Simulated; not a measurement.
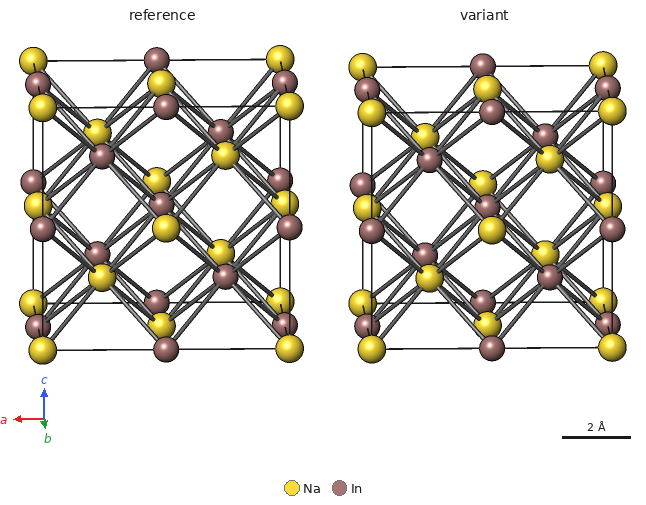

Left: a symmetric starting cell of NaIn. Right: the same structure after one change, at the same scale. The picture is a ball-and-stick view of the conventional cell (4 times the calculation's cell), seen from a free direction. Lengths and directions refer to the drawn axes.

All numbers below come from an electronic-structure code, DFT PBEsol, scalar-relativistic, plane waves, PAW. Set-up: plane-wave cutoff 420 eV; k-point mesh 10 × 10 × 10; occupations gaussian; smearing width 0.1 eV; no spin polarisation.

What was changed?

All lengths are scaled by −2.5 % (volume −7.5 %), the atoms keeping their fractional coordinates. No relaxation follows. The starting cell wasn't computed here and needn't be at equilibrium, so the pressure needn't be due to the change alone.

What does the change do?

The pressure is 2.2 GPa (not all of it need come from the change, since the unchanged cell can be under pressure at this level too). All forces vanish by symmetry. Near-neighbour distances before and after: In–Na 3.175 → 3.094 Å, In–In 3.175 → 3.094 Å, Na–Na 3.175 → 3.094 Å. The space group stays Fd-3m (No. 227).

Run time: the PBEsol single point behind this (4 atoms in its input) took 14 s (wall time) on one thread (processor not recorded). The command was `dft run input.yaml --threads 1 --pin off --max-ram 1331MiB --backend cpu --events-out ev --progress --plain --runs-dir out`. The program was a development build.
